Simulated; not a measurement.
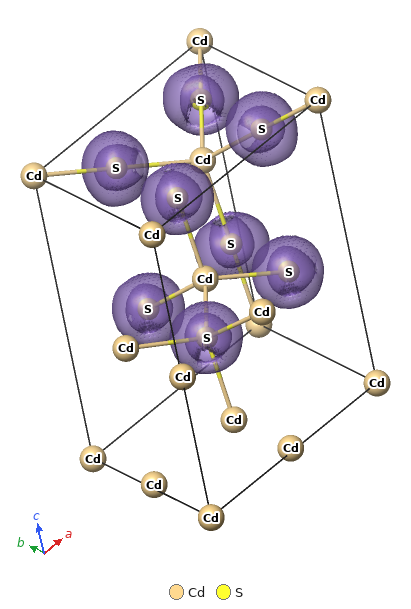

Cd9S8 (cell with a defect). Isosurface of the ELF at 0.8 (purple), seen slightly off an axis. Only the valence region is drawn (cores and ρ < 0.01 e/Å³ removed). Sticks mark near contacts.

These are results of DFT PBEsol, scalar-relativistic, plane waves, PAW, not measurements.

In a PAW calculation such maps are meaningful between the atoms, not at the nuclei.

### Identify the bonds, lone pairs and shells in this picture.

The ELF exceeds this value in eight regions wrapped around S (the valence shell of each), counted in one cell of 17 atoms. Regions shared between cells count once.

Values along some short contacts:
Cd–S (2.47 Å): the ELF peaks at about 0.85 in the valence shell of S, 0.8 Å from its nucleus, and is about 0.30 at the midpoint. Cd–S (2.57 Å): the ELF peaks at about 0.80 in the valence shell of S, 0.8 Å from its nucleus, and drops to about 0.15 between the two atoms.

### Does the calculation give a band gap?

It is gapless in this calculation (a metal or semimetal).

Timing: the PBEsol relaxation behind this (17 atoms in its input) took 21 s (wall time) on 4 threads of Intel Xeon 6975P-C (Granite Rapids), with a peak memory of 1.4 GiB. The host was shared with other jobs. The program was a development build.
